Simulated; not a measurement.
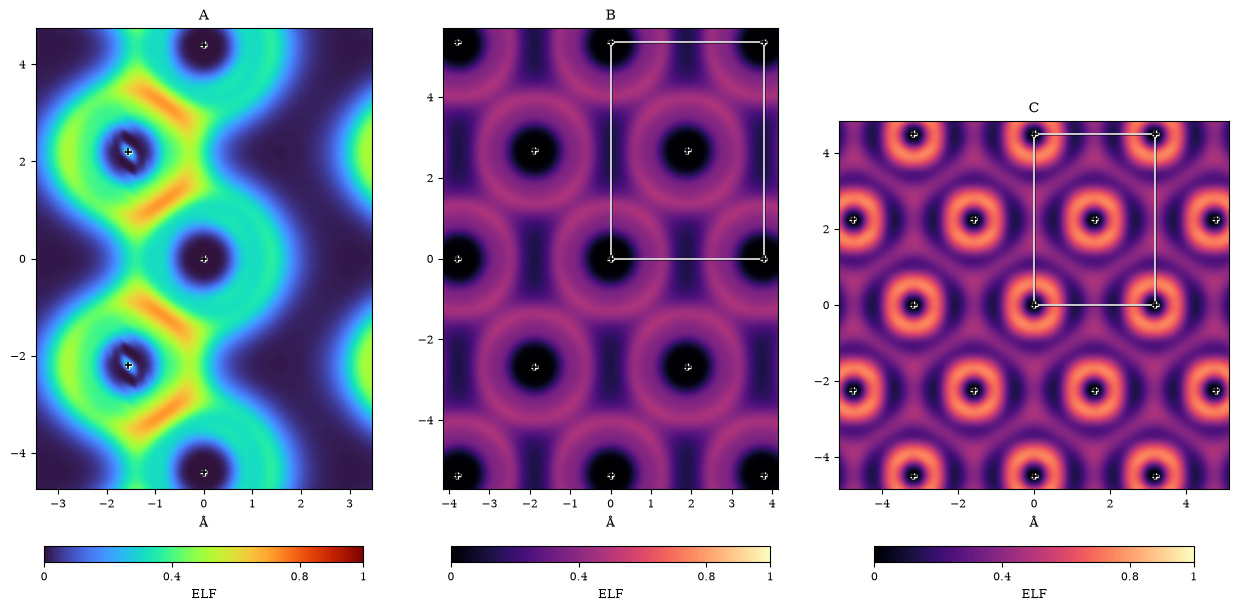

The ELF of 3 systems, each on a plane through atoms (crosses mark nuclei in the plane).

Theory: DFT PBE, scalar-relativistic, plane waves, PAW.

System 1: SnGe, the (011) plane of the conventional cell. Space group F-43m; a cell that goes back to a database of computed crystals (as listed there, or changed since), not necessarily the ambient phase.

System 2: W, the (101) plane of the conventional cell. Space group Im-3m; a cell that goes back to a database of computed crystals (as listed there, or changed since), not necessarily the ambient phase.

```
W
1.0
     3.18356    0.00000    0.00000
     0.00000    3.18356    0.00000
     0.00000    0.00000    3.18356
W
2
Direct
  0.00000 0.00000 0.00000
  0.50000 0.50000 0.50000
```

System 3: Sb, the (101̄) plane of the conventional cell. Space group Im-3m; a cell that goes back to a database of computed crystals (as listed there, or changed since), not necessarily the ambient phase; computed without spin polarisation.

Q: Which map belongs to which system?

A: Panel A is system 1, SnGe: the plane holds Sn and Ge. Sn–Ge (2.69 Å): the ELF peaks at about 0.70 between the atoms. Panel B is system 3, Sb: the plane holds Sb. Sb–Sb (3.28 Å): the ELF is about 0.40 at the midpoint. Panel C is system 2, W: the plane holds W. W–W (2.76 Å): the ELF is about 0.40 at the midpoint.

Cost: 3 timed runs behind this (PBE cell relaxation) took 3.4 to 21 s of wall time each, on one thread of Intel Xeon 6975P-C (Granite Rapids). Launch command: `dft run input.yaml --threads 1 --pin off --max-ram 2560MiB --backend cpu --events-out ev --progress --plain --runs-dir out`. The hosts were shared with other jobs. The program was a development build.
